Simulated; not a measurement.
**Phonon calculation, with input and output: AlCu₃ (part 2 of 2)**

The same run, continued: AlCu₃ (8 atoms in the cell); DFT PBEsol, scalar-relativistic, plane waves, PAW, no spin polarisation; cutoff 420 eV, 12×12×8 k-mesh, Fermi–Dirac smearing of 0.15 eV. The structure derives from a Materials Project entry. It belongs to a series of runs on one base structure; here: phonon dispersion, density of states and thermodynamics.

Geometry of the input (Å; fractional positions):
```
5.1446  0.0000  0.0000
-2.5723  4.4554  0.0000
0.0000  0.0000  4.1761
Al 0.6667  0.3333  0.2500
Al 0.3333  0.6667  0.7500
Cu 0.3306  0.1653  0.7500
Cu 0.8347  0.1653  0.7500
Cu 0.8347  0.6694  0.7500
Cu 0.6694  0.8347  0.2500
Cu 0.1653  0.8347  0.2500
Cu 0.1653  0.3306  0.2500
```

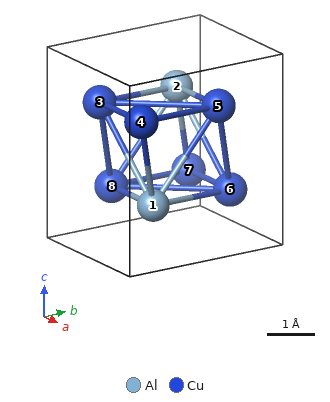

Fig. 1: The structure (ball-and-stick view of the cell of the calculation, seen slightly off an axis; atoms are numbered from 1 in the order of the input). An atom can appear more than once, as a periodic image.

### Output, continued
```
  k-point 0: bands = ["-97.4351", "-97.4264", "-97.4264", "-97.4258", "-97.4218", "-97.4218", "-54.9935", "-54.9935", "-54.9915", "-54.9835", "-54.9835", "-54.9726", "-54.9660", "-54.9660", "-54.9556", "-54.9471", "-54.9401", "-54.9302", "-54.9302", "-54.9185", "-54.8851", "-54.8851", "-54.8814", "-54.8814", "4.6595", "9.1025", "10.2188", "10.2188", "10.3240", "10.4071", "10.4465", "10.7250", "10.7250", "11.0783", "11.0783", "11.1089", "11.1089", "11.7222", "11.7336", "11.7385", "11.8554", "11.8554", "12.0052", "12.0052", "12.4376", "12.4376", "12.5253", "12.5253", "12.7080", "12.7080", "12.7352", "12.7352", "12.8637", "13.2037", "13.2426", "13.3030", "13.5979", "14.1200", "14.1200", "14.6520", "15.3768", "15.3768", "17.0614", "20.2183", "21.1214", "21.1214", "21.2356", "21.2356", "22.2751", "22.6107", "22.6107", "23.4554", "23.9901"]
  k-point 1: bands = ["-97.4348", "-97.4263", "-97.4263", "-97.4262", "-97.4220", "-97.4220", "-54.9955", "-54.9955", "-54.9894", "-54.9853", "-54.9853", "-54.9716", "-54.9623", "-54.9623", "-54.9559", "-54.9481", "-54.9401", "-54.9302", "-54.9302", "-54.9205", "-54.8850", "-54.8850", "-54.8816", "-54.8816", "4.7976", "9.0180", "10.1739", "10.2537", "10.2537", "10.3704", "10.5233", "10.7274", "10.7274", "11.0382", "11.0382", "11.1301", "11.1301", "11.4219", "11.7864", "12.0057", "12.0057", "12.0587", "12.0587", "12.0991", "12.3709", "12.4223", "12.4223", "12.4711", "12.4711", "12.7342", "12.7342", "12.7677", "12.7677", "13.1538", "13.2274", "13.2999", "13.6352", "14.0408", "14.0408", "14.7062", "15.3263", "15.3263", "17.9482", "19.6469", "20.1122", "20.1122", "20.3899", "20.3899", "21.3414", "23.7791", "23.7791", "24.2957", "25.1076"]
  k-point 2: bands = ["-97.4337", "-97.4272", "-97.4258", "-97.4258", "-97.4225", "-97.4225", "-54.9987", "-54.9987", "-54.9897", "-54.9897", "-54.9834", "-54.9689", "-54.9571", "-54.9541", "-54.9541", "-54.9509", "-54.9398", "-54.9307", "-54.9307", "-54.9255", "-54.8847", "-54.8847", "-54.8820", "-54.8820", "5.2073", "8.6306", "9.8216", "10.1691", "10.3324", "10.3324", "10.6773", "10.6773", "10.8200", "11.0240", "11.0240", "11.2598", "11.2598", "11.2738", "11.7921", "11.9256", "12.0476", "12.0476", "12.3107", "12.3609", "12.3609", "12.3809", "12.3809", "12.4739", "12.4739", "12.7391", "12.7391", "12.9296", "12.9296", "12.9697", "13.2328", "13.2910", "13.7977", "13.7977", "13.8252", "14.7353", "15.1409", "15.1409", "18.7528", "18.9183", "18.9183", "19.1941", "19.1941", "19.6951", "20.2181", "25.3429", "25.3429", "25.9964", "27.0739"]
  k-point 94: bands = ["-97.4277", "-97.4277", "-97.4269", "-97.4269", "-97.4241", "-97.4241", "-54.9962", "-54.9962", "-54.9881", "-54.9881", "-54.9728", "-54.9728", "-54.9572", "-54.9572", "-54.9410", "-54.9410", "-54.9358", "-54.9358", "-54.9133", "-54.9133", "-54.9126", "-54.9126", "-54.8860", "-54.8860", "8.4668", "8.4668", "8.8576", "8.8576", "9.4839", "9.4839", "10.8760", "10.8760", "11.1915", "11.1915", "11.2848", "11.2848", "11.3104", "11.3104", "11.4379", "11.4379", "11.7609", "11.7609", "12.0184", "12.0184", "12.0536", "12.0536", "12.3699", "12.3699", "12.4210", "12.4210", "12.7533", "12.7533", "12.8391", "12.8391", "13.0284", "13.0284", "13.1189", "13.1189", "13.3585", "13.3585", "17.2886", "17.2886", "18.6388", "18.6388", "19.9222", "19.9222", "24.2001", "24.2001", "24.5925", "24.5925", "25.1877", "25.1877", "25.4994"]
--- Phonons (Γ-DFPT): 4 representative perturbations + reference (Σ response iterations 15) ---
  ASR residual: 3.783e-4 → 0.000e0 eV/Å²; symmetrization residual: 3.899e-6 eV/Å²
  ASR residual per site (eV/Å²): 2.48e-5 2.48e-5 3.74e-4 3.74e-4 3.78e-4 3.74e-4 3.74e-4 3.78e-4
  Γ frequencies (cm⁻¹): 0.00 0.00 0.00 119.64 119.64 129.76 137.31 137.31 142.76 142.76 170.73 172.68 185.28 185.28 193.35 193.35 214.24 230.22 284.51 296.39 296.39 308.01 308.01 311.15
--- Phonons (arbitrary-q DFPT): 6 irreducible q on the 2×2×4 mesh ---
  q = [0.0000, 0.0000, 0.0000] (star 1, of the zone-centre solve; hermiticity 9.90e-7, symmetrization 3.33e-8): -0.00 -0.00 0.00 119.64 119.64 129.76 137.31 137.31 142.76 142.76 170.73 172.68 185.28 185.28 193.35 193.35 214.24 230.22 284.51 296.39 296.39 308.01 308.01 311.15
  q = [0.0000, 0.0000, 0.2500] (star 2, 4 solved perturbations in 1432 linear systems a pass and spin channel, the states on 592 of 1152 k-point pairs; hermiticity 5.17e-7, symmetrization 7.17e-9): 52.91 52.91 112.10 117.34 117.34 130.15 132.55 132.55 143.24 143.24 163.67 164.23 182.99 182.99 183.64 183.64 211.75 224.23 292.83 301.05 301.05 303.96 310.08 310.08
  q = [0.0000, 0.0000, -0.5000] (star 1, 4 solved perturbations in 895 linear systems a pass and spin channel, the states on 370 of 1152 k-point pairs; hermiticity 1.27e-6, symmetrization 2.66e-8): 94.51 94.51 94.51 94.51 147.85 147.85 151.88 151.88 151.88 151.88 166.04 166.04 174.70 174.70 174.70 174.70 212.21 212.21 298.19 298.19 308.05 308.05 308.05 308.05
  q = [0.0000, -0.5000, 0.0000] (star 3, 9 solved perturbations in 2400 linear systems a pass and spin channel, the states on 370 of 1152 k-point pairs; hermiticity 4.14e-5, symmetrization 2.32e-5): 89.63 92.19 94.37 97.11 136.12 140.42 153.35 160.23 162.19 163.08 163.38 169.63 173.87 181.17 193.96 199.56 210.27 216.59 285.09 289.01 289.88 292.13 299.47 302.15
  q = [0.0000, -0.5000, 0.2500] (star 6, 9 solved perturbations in 3840 linear systems a pass and spin channel, the states on 592 of 1152 k-point pairs; hermiticity 2.38e-5, symmetrization 1.45e-5): 103.01 106.13 113.47 114.72 134.60 142.67 143.64 152.32 154.33 155.99 160.93 173.79 178.08 186.15 189.61 190.28 207.77 218.41 284.86 287.35 294.47 296.53 297.44 303.10
  q = [0.0000, -0.5000, -0.5000] (star 3, 9 solved perturbations in 2400 linear systems a pass and spin channel, the states on 370 of 1152 k-point pairs; hermiticity 2.64e-5, symmetrization 5.36e-6): 123.80 123.80 133.40 133.40 133.70 133.70 140.37 140.37 140.82 140.82 149.71 149.71 181.54 181.54 196.95 196.95 213.19 213.19 285.67 285.67 295.09 295.09 300.72 300.72
  sum rule: each row above includes the acoustic sum rule's correction from the zone centre's row sums; it moved no ω² by more than (1.27 cm⁻¹)²
  mesh force constants: q→R imaginary residual 5.07e-18; ASR residual 3.783e-4 → 0.000e0 eV/Å²; symmetrization residual 5.329e-15 eV/Å²
  interpolated dispersion: 75 rows × 24 modes
  density of states and harmonic sums: on the 14×14×16 q-mesh, interpolated from the force constants of a 2×2×4 supercell (no non-analytic term)
  largest difference from the sums on the solved wave vectors: F 4.24e-2 eV, S 5.84e-5 and C_V 1.61e-5 eV/K
  zero-point energy: 0.282270 eV/cell   skipped modes (ω ≤ 0): 3   left out of the sums: 3.99e-5 of the cell's modes: C_V's classical limit lies that fraction below 3 k_B per atom; for a crystal, a wire or a layer, F and S can be off by more, and a phonons.interpolated_qmesh denser along its periods is the remedy for the sampling
```

### File phthermo.tsv
```
# format = dft-phthermo/1
# interpolated_qmesh = 14 14 16
# force_constants_supercell = 2 2 4
# non_analytic_term = not included (the non-analytic LO-TO correction is not applied to the interpolated dynamical matrix; polar crystals: no LO-TO splitting at GAMMA, and LO and other optical branches, acoustic branches and sound speeds, and with them the density of states and the thermodynamics, can be off between the wave vectors that the force constants were sampled on, most near GAMMA; a larger extent of the force constants narrows that region and is not shown to mend the acoustic slopes)
# zero_point_energy_ev = 2.8227007279e-1
# n_skipped_modes = 3
# share_of_modes_left_out = 3.9859693878e-5
# rigid_motions_known_by = geometry
# t_k	f_vib_ev	s_ev_per_k	c_v_ev_per_k
0.0000	2.8227007279e-1	0.0000000000e0	0.0000000000e0
100.0000	2.5978153676e-1	6.9986819733e-4	1.1777706535e-3
200.0000	1.3519110069e-1	1.7386228288e-3	1.7538500791e-3
300.0000	-7.8033771703e-2	2.4863668643e-3	1.9169075390e-3
400.0000	-3.5593286163e-1	3.0477613369e-3	1.9805211186e-3
500.0000	-6.8376050101e-1	3.4933701733e-3	2.0112615399e-3
600.0000	-1.0520481157e0	3.8617120990e-3	2.0283215207e-3
700.0000	-1.4542840388e0	4.1752217571e-3	2.0387343264e-3
800.0000	-1.8857374953e0	4.4479312169e-3	2.0455442006e-3
900.0000	-2.3428235948e0	4.6891486214e-3	2.0502367049e-3
1000.0000	-2.8227351698e0	4.9053462069e-3	2.0536051177e-3
```

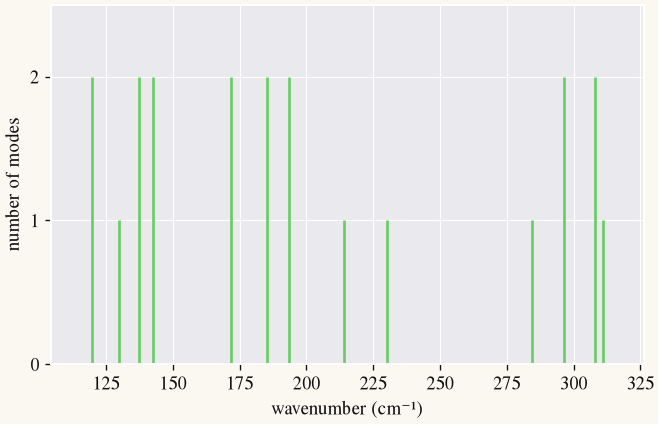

Fig. 2: Optical phonons at the zone centre (no LO–TO term); neighbouring modes closer than 3 cm⁻¹ are counted in one stick. 21 modes from 120 to 311 cm⁻¹, none imaginary.

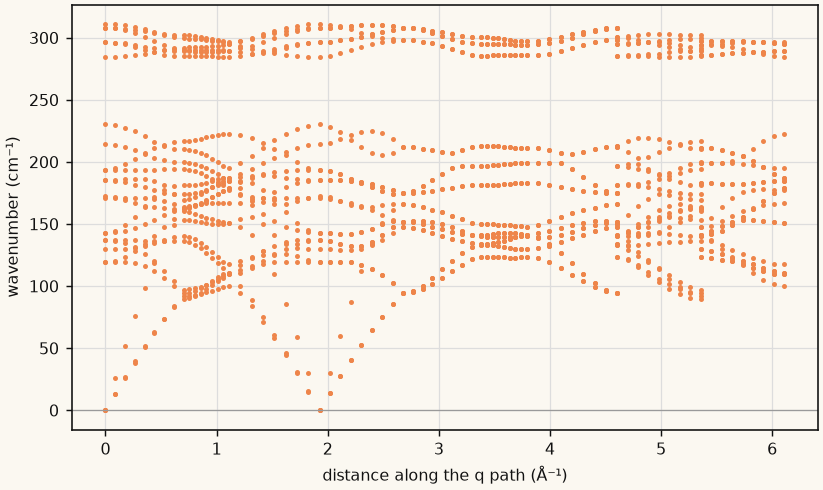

Fig. 3: Phonon frequencies along the path of the input (imaginary ones negative). The highest is 311 cm⁻¹; no branch is clearly imaginary on this path.

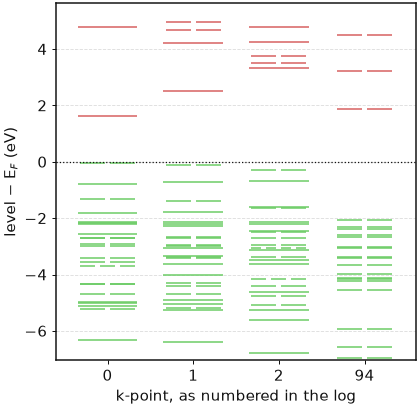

Fig. 4: Kohn–Sham levels near the Fermi level (dotted) at the few k-points that the log prints; levels within 0.02 eV of each other stand side by side. The system is metallic on the full mesh.

Run time: a run of the PBEsol phonon calculation behind this took 58 min of wall time on 4 threads of Arm Neoverse V2, with a peak memory of 8.2 GiB. The command was `dft run input.yaml --threads 4 --pin off --max-ram 12288MiB --backend cpu --events-out ev --progress --plain --runs-dir out`. The host was shared with other jobs. The program was a development build.
